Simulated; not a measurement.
Take the following structure.

```xyz
6
Lattice="3.6989 0.0000 0.0000 -1.8495 3.2034 0.0000 0.0000 0.0000 14.9514" Properties=species:S:1:pos:R:3 pbc="T T T"
Te    0.0000    2.1356    9.4548
Te    1.8495    1.0678    1.9791
Te    1.8495    1.0678    5.4966
Te    0.0000    2.1356   12.9723
Mo    0.0000    2.1356    3.7378
Mo    1.8495    1.0678   11.2135
```

**Say what kind of structure these coordinates give.**

The structure is one of Te2Mo. It belongs to space group P6_3/mmc (No. 194) and has a primitive hexagonal lattice. Type of structure: 2H molybdenite (MoS₂) type. The cell has 6 atoms, namely 4 Te, 2 Mo. About every Te there are three Mo in a trigonal pyramidal arrangement at 2.77 Å. Each Mo atom is coordinated by six Te in a trigonal prismatic arrangement at 2.77 Å. The contacts within bonding distance build Te2Mo layers parallel to (001).

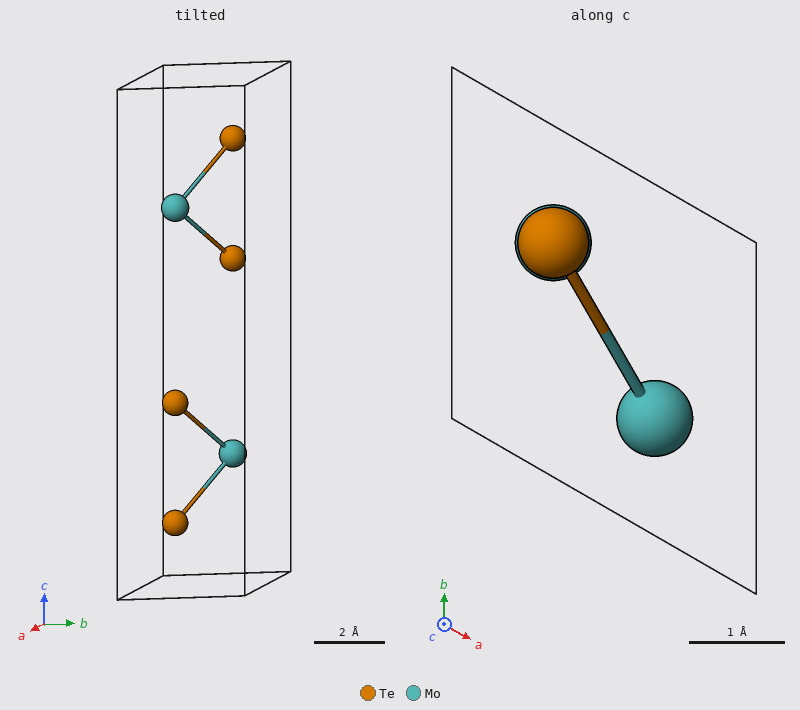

An orthographic ball-and-stick view of the structure, slightly off an axis and along the c axis. The wireframe shows the conventional unit cell.

Origin of the cell: a structure listed in the Materials Project. Later steps of the study changed the cell or its atoms. An electronic-structure calculation with the program was run on it.

Cost: the run behind this (6 atoms in its input, 3 SCF iterations) took 35 s on one thread of Arm Neoverse V2, with a peak memory of 0.55 GiB. Command: `dft run input.yaml --threads 1 --pin off --max-ram 2560MiB --backend cpu --events-out ev --progress --plain --runs-dir out`. The host was shared, so the time is rough. The program was a development build.
